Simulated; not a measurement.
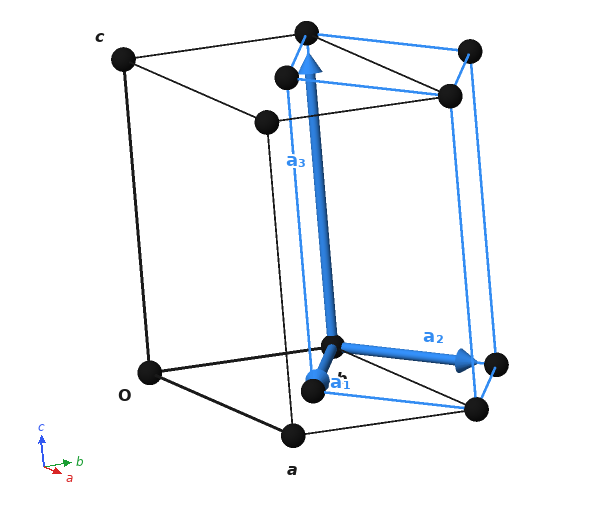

The conventional cell (thin) and a primitive cell (coloured, vectors a₁, a₂, a₃, drawn from the corner at b), with the lattice points alone. Crystal: CuO, a calculation's input that goes back to an entry of the Crystallography Open Database (an earlier step may have relaxed or displaced it). All values are computed from the atomic coordinates in the standard setting (tolerance 0.002 Å).

a = 4.689 Å, b = 3.427 Å, c = 5.132 Å, α = 90.00°, β = 99.65°, γ = 90.00°.

Question: What is the centring, and how are the primitive vectors built?

Answer: C, C-centred monoclinic, with lattice points at (0, 0, 0), (1/2, 1/2, 0). a₁ = 1/2 a − 1/2 b; a₂ = 1/2 a + 1/2 b; a₃ = c.

Question: Give the primitive cell's size and content.

Answer: Edges 2.904, 2.904, 5.132 Å; angles 97.78°, 97.78°, 72.32°; volume 40.65 Å³, 1/2 of the conventional cell; 4 of its 8 atoms.

Timing: the run behind this (4 atoms in its input) took 16 min of wall time on one thread of Arm Neoverse V1. The host was shared, and the program was a development build.
